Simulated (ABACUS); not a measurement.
## Electronic-structure run of Ta (part 2 of 2)

The same run, continued: Ta (1 atom in the cell); Kohn-Sham DFT of a periodic cell, LDA-PW92, GBRV ultrasoft 1.5 LDA, no spin polarisation (ABACUS 3.10.1); cutoff 544.23 eV, 9×9×9 k-mesh, fermi-dirac of 0.05 eV. The structure derives from an entry of the Crystallography Open Database.

Geometry of the input (Å; fractional positions):
```
-1.6513  1.6513  1.6513
1.6513  -1.6513  1.6513
1.6513  1.6513  -1.6513
Ta 0.0000  0.0000  0.0000
```

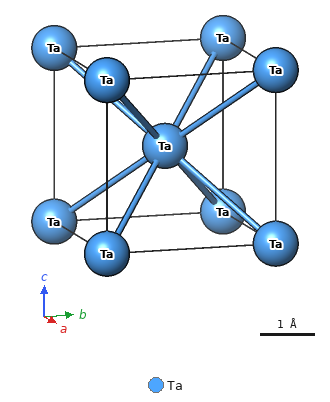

Fig. 1: The structure as given in the input (ball-and-stick view of the cell 2 times as large as that of the calculation, set on its symmetry axes, seen slightly off an axis).

Output, continued
```
 SETUP NONLOCAL PSEUDOPOTENTIALS IN PLANE WAVE BASIS
 Ta non-local projectors:
 projector 1 L=0
 projector 2 L=0
 projector 3 L=1
 projector 4 L=1
 projector 5 L=2
 projector 6 L=2
 projector 7 L=3
      TOTAL NUMBER OF NONLOCAL PROJECTORS = 25

 Init Non-Local PseudoPotential table :
 Init Non-Local-Pseudopotential done.

                                     npwx = 531

 Make real space PAO into reciprocal space.
       max mesh points in Pseudopotential = 743
     dq(describe PAO in reciprocal space) = 0.01
                                    max q = 763

 number of pseudo atomic orbitals for Ta is 5
WARNING: norm of atomic wavefunction # 3 of atomic type Ta is 0.99994, renormalized
WARNING: norm of atomic wavefunction # 4 of atomic type Ta is 0.999863, renormalized
WARNING: norm of atomic wavefunction # 5 of atomic type Ta is 0.989535, renormalized

 -------------------------------------------
 SELF-CONSISTENT
 -------------------------------------------
                                 init_chg = atomic

 PW ALGORITHM --------------- ION=   1  ELEC=   1--------------------------------

 Notice: Threshold on eigenvalues was too large.
 hsover_error=0.13 > DRHO=0.0225929
 Origin diag ethr = 0.01
 New diag ethr = 0.000173792

 Density error is 0.0227573387602
                          Error Threshold = 0.000173791754471
----------------------------------------------------------
     Energy           Rydberg                 eV
----------------------------------------------------------
 E_KohnSham     -141.9282139837      -1931.0324171416
 E_Harris       -142.7273455547      -1941.9051599590
 E_Fermi        1.3656824171         18.5810625303
----------------------------------------------------------

 PW ALGORITHM --------------- ION=   1  ELEC=   2--------------------------------

 Density error is 0.000363909920789
                          Error Threshold = 0.000175056452002
----------------------------------------------------------
     Energy           Rydberg                 eV
----------------------------------------------------------
 E_KohnSham     -141.9322185490      -1931.0869020477
 E_Harris       -141.9080194883      -1930.7576569364
 E_Fermi        1.3479795378         18.3402025012
----------------------------------------------------------

 PW ALGORITHM --------------- ION=   1  ELEC=   3--------------------------------

 Density error is 3.42511298696e-05
                          Error Threshold = 2.79930708299e-06
----------------------------------------------------------
     Energy           Rydberg                 eV
----------------------------------------------------------
 E_KohnSham     -141.9322374627      -1931.0871593812
 E_Harris       -141.9392900942      -1931.1831153559
 E_Fermi        1.3485278014         18.3476620109
----------------------------------------------------------

 PW ALGORITHM --------------- ION=   1  ELEC=   4--------------------------------

 Density error is 4.65132628417e-08
                          Error Threshold = 2.63470229766e-07
----------------------------------------------------------
     Energy           Rydberg                 eV
----------------------------------------------------------
 E_KohnSham     -141.9322381727      -1931.0871690424
 E_Harris       -141.9325226366      -1931.0910393712
 E_Fermi        1.3483032762         18.3446071882
----------------------------------------------------------

 PW ALGORITHM --------------- ION=   1  ELEC=   5--------------------------------

 Density error is 4.30309921419e-09
                          Error Threshold = 3.57794329552e-10
----------------------------------------------------------
     Energy           Rydberg                 eV
----------------------------------------------------------
 E_KohnSham     -141.9322381827      -1931.0871691781
 E_KS(sigma->0) -141.9316191160      -1931.0787463432
 E_Harris       -141.9322444248      -1931.0872541066
 E_band         -7.9443012958        -108.0877642522
 E_one_elec     -15.5054060512       -210.9618721003
 E_Hartree      14.1864310100        193.0162960199
 E_xc           -42.0642016470       -572.3128242202
 E_Ewald        -98.5478233610       -1340.8119232076
 E_entropy(-TS) -0.0012381334        -0.0168456698
 E_descf        0.0000000000         0.0000000000
 E_exx          0.0000000000         0.0000000000
 E_Fermi        1.3482986823         18.3445446851
----------------------------------------------------------

 charge density convergence is achieved
 final etot is -1931.0871692 eV
 EFERMI = 18.344544685 eV

 STATE ENERGY(eV) AND OCCUPATIONS    NSPIN == 1
 1/9 kpoint (Cartesian) = 0.0000 0.0000 0.0000 (531 pws)
       1       -48.8393     0.00274348
       2       -14.7480     0.00274348
       3       -14.7480     0.00274348
       4       -14.7480     0.00274348
       5        10.3949     0.00274348
       6        18.9702    1.01000e-08
       7        18.9702    1.01000e-08
       8        18.9702    1.01000e-08
       9        22.2248    5.42513e-37
      10        22.2248    5.42513e-37
      11        32.9688        0.00000
      12        32.9688        0.00000
      13        32.9688        0.00000
      14        44.4500        0.00000
      15        44.4500        0.00000
      16        46.2889        0.00000
      17        46.2889        0.00000

 2/9 kpoint (Cartesian) = 0.033644 -0.033644 0.0000 (527 pws)
       1       -48.8259      0.0329218
       2       -14.8962      0.0329218
       3       -14.7940      0.0329218
       4       -14.7492      0.0329218
       5        10.9347      0.0329218
       6        18.6334    0.000101620
       7        18.8430    1.54053e-06
       8        19.5074    2.61273e-12
       9        21.7656    6.34748e-32
      10        22.2321    5.62981e-36
      11        33.4113        0.00000
      12        33.9003        0.00000
      13        34.2714        0.00000
      14        41.0556        0.00000
      15        42.1757        0.00000
      16        45.7216        0.00000
      17        46.8005        0.00000

 3/9 kpoint (Cartesian) = 0.067288 -0.067288 0.0000 (529 pws)
       1       -48.7916      0.0329218
       2       -15.2601      0.0329218
       3       -14.9096      0.0329218
       4       -14.7511      0.0329218
       5        12.3038      0.0329218
       6        17.8902      0.0329181
       7        18.3045      0.0227215
       8        21.0493    1.05664e-25
       9        21.5636    3.61017e-30
      10        22.3465    5.71649e-37
      11        33.5501        0.00000
      12        35.3614        0.00000
      13        36.4027        0.00000
      14        39.2338        0.00000
      15        40.4486        0.00000
      16        42.9945        0.00000
      17        46.3244        0.00000

 4/9 kpoint (Cartesian) = 0.10093 -0.10093 0.0000 (519 pws)
       1       -48.7525      0.0329218
       2       -15.6519      0.0329218
       3       -15.0374      0.0329218
       4       -14.7526      0.0329218
       5        13.5833      0.0329218
       6        17.1785      0.0329218
       7        18.3098      0.0219672
       8        21.9949    6.47483e-34
       9        22.6729    8.35021e-40
      10        23.3473    1.15881e-45
      11        31.8134        0.00000
      12        32.6733        0.00000
      13        38.7897        0.00000
      14        39.9261        0.00000
      15        41.3155        0.00000
      16        42.3721        0.00000
      17        43.2569        0.00000

 5/9 kpoint (Cartesian) = 0.13458 -0.13458 0.0000 (520 pws)
       1       -48.7268      0.0329218
       2       -15.8969      0.0329218
       3       -15.1193      0.0329218
       4       -14.7548      0.0329218
       5        13.8989      0.0329218
       6        16.7676      0.0329218
       7        19.6152    3.02495e-13
       8        22.1645    2.17761e-35
       9        23.0532    4.15317e-43
      10        25.6189    2.15415e-65
      11        30.2863        0.00000
      12        30.3028        0.00000
      13        35.3640        0.00000
      14        40.2531        0.00000
      15        43.6654        0.00000
      16        44.7659        0.00000
      17        45.3766        0.00000

 6/9 kpoint (Cartesian) = 0.067288 -0.033644 -0.033644 (529 pws)
       1       -48.8020      0.0658436
       2       -15.1468      0.0658436
       3       -14.8475      0.0658436
       4       -14.7839      0.0658436
       5        11.9114      0.0658436
       6        18.2204      0.0607730
       7        18.2999      0.0467224
       8        20.6394    7.68579e-22
       9        21.2877    1.79588e-27
      10        22.4809    7.76554e-38
      11        34.1530        0.00000
      12        34.8803        0.00000
      13        35.7275        0.00000
      14        38.8636        0.00000
      15        41.6906        0.00000
      16        42.6242        0.00000
      17        48.6236        0.00000

[... levels at 3 further k points ...]

------------------------------------------------------------------------------------------
 TOTAL-FORCE (eV/Angstrom)
------------------------------------------------------------------------------------------
                       Ta1         0.0000000000         0.0000000000         0.0000000000
------------------------------------------------------------------------------------------

----------------------------------------------------------------
 TOTAL-STRESS (KBAR)
----------------------------------------------------------------
      -114.6556453525         0.0000000000         0.0000000000
         0.0000000000      -114.6556453525        -0.0000000000
        -0.0000000000        -0.0000000000      -114.6556453525
----------------------------------------------------------------
 TOTAL-PRESSURE: -114.655645 KBAR

 --------------------------------------------
 !FINAL_ETOT_IS -1931.0871691781219397 eV
 --------------------------------------------
```

Standard output
```
ABACUS v3.10.1

               Atomic-orbital Based Ab-initio Computation at UStc

 dft_functional readin is: LDA_X+LDA_C_PW
 dft_functional in pseudopot file is: PZ
 Please make sure this is what you need

%%%%%%%%%%%%%%%%%%%%%%%%%%%%%%%%%%%%%%%%%%%%%%%%%%%%%%%%%%%%%%%%%%%%%%%%%%%%%%%%%%%%%%%%%%%%%%%%%%%%%%%%%
 Warning: the number of valence electrons in pseudopotential > 5 for Ta: [Xe] 4f14 5d3 6s2
 Pseudopotentials with additional electrons can yield (more) accurate outcomes, but may be less efficient.
 If you're confident that your chosen pseudopotential is appropriate, you can safely ignore this warning.
%%%%%%%%%%%%%%%%%%%%%%%%%%%%%%%%%%%%%%%%%%%%%%%%%%%%%%%%%%%%%%%%%%%%%%%%%%%%%%%%%%%%%%%%%%%%%%%%%%%%%%%%%

 UNIFORM GRID DIM        : 24 * 24 * 24
 UNIFORM GRID DIM(BIG)   : 32 * 32 * 32
 UNIFORM GRID DIM(DENSE) : 32 * 32 * 32
func,idLDA_X 1
func,idLDA_C_PW 12
 ---------------------------------------------------------
 Self-consistent calculations for electrons
 ---------------------------------------------------------
 SPIN    KPOINTS         PROCESSORS  THREADS
 1       35              4           4
 ---------------------------------------------------------
 Use plane wave basis
 ---------------------------------------------------------
 ELEMENT NATOM       XC
 Ta      1
 ---------------------------------------------------------
 Initial plane wave basis and FFT box
 ---------------------------------------------------------
 -------------------------------------------
 SELF-CONSISTENT :
 -------------------------------------------
 START CHARGE      : atomic
 ITER       ETOT/eV          EDIFF/eV         DRHO
 DA1     -1.93103242e+03   0.00000000e+00   2.2757e-02
 DA2     -1.93108690e+03  -5.44849061e-02   3.6391e-04
 DA3     -1.93108716e+03  -2.57333461e-04   3.4251e-05
 DA4     -1.93108717e+03  -9.66118665e-06   4.6513e-08
 DA5     -1.93108717e+03  -1.35726075e-07   4.3031e-09
----------------------------------------------------------------
 TOTAL-STRESS (KBAR)
----------------------------------------------------------------
      -114.6556453525         0.0000000000         0.0000000000
         0.0000000000      -114.6556453525        -0.0000000000
        -0.0000000000        -0.0000000000      -114.6556453525
----------------------------------------------------------------
 TOTAL-PRESSURE: -114.655645 KBAR
```
